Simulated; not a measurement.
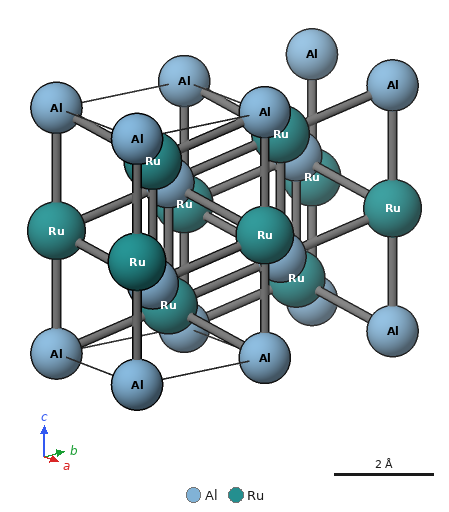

Solid AlRu (set up in R-3m), before the relaxation. The picture is a ball-and-stick view of the conventional cell (3 times the calculation's cell), repeated 1 × 2 × 1 with one cell outlined, seen slightly off an axis. Lengths and directions refer to the drawn axes.

Case: film's bulk on the substrate's plane, third vector and atoms relaxed.

The calculation used DFT PBE+D3(BJ), scalar-relativistic, plane waves, PAW.

The input:
```yaml
crystal:
  lattice:
    - [4.2694700189, 0.0, 0.0]
    - [-2.1347350095, 3.6974694971, 0.0]
    - [-2.1347350095, 1.2324898324, 1.6858781659]
  atoms:
    - { symbol: Al, position: [0.0, 0.0, 0.0] }
    - { symbol: Ru, position: [0.5, 0.5, 0.5] }
basis:
  ecutwfc: 420
kpoints:
  mp_grid: { grid: [9, 9, 20] }
hamiltonian:
  xc: pbe
  dispersion: d3bj
scf:
  occupations: { method: gaussian, width: 0.1 }
output:
  forces: true
  stress: true
  eigenvalues: true
relax:
  adjacent_minimum: "off"
  f_tol: 0.01
  max_steps: 50
  cell: { fix: [a, b, gamma], stress_tol: 0.1 }
```

Run as
```bash
dft run input.yaml --threads 4 --pin off --max-ram 10240MiB --backend cpu --events-out ev --progress --plain --runs-dir out
```

### Predict the outcome.

After 2 accepted moves (3 points after the start) the energy has fallen by 1.3 meV per atom. All forces vanish by symmetry, so only the cell relaxes. Pressure: −2.43 GPa at the start and −4.27 GPa at the end. The SCF was repeated once at an unchanged geometry on a basis and grid sized afresh for the cell, which shifted the energy by less than 0.05 meV per atom at most. No atom moves by more than 0.005 Å relative to the cell. The drawn cell changes as follows: a = b unchanged at 4.269 Å, c 5.058 → 5.101 Å (+0.9 %); the volume changes by +0.9 %. Near-neighbour distances that change, for instance: Al1–Ru2 2.529 → 2.550 Å. The space group stays R-3m (No. 166). The run took 3.8 s on 4 threads of AMD EPYC 9R45 96-Core Processor (Zen 5) (shared host), peak memory 0.54 GiB.

The end point in the same view:

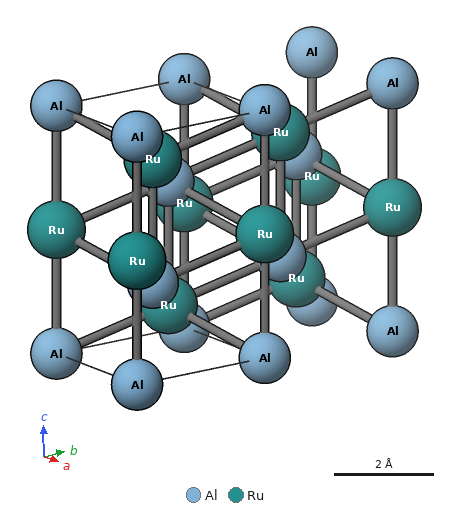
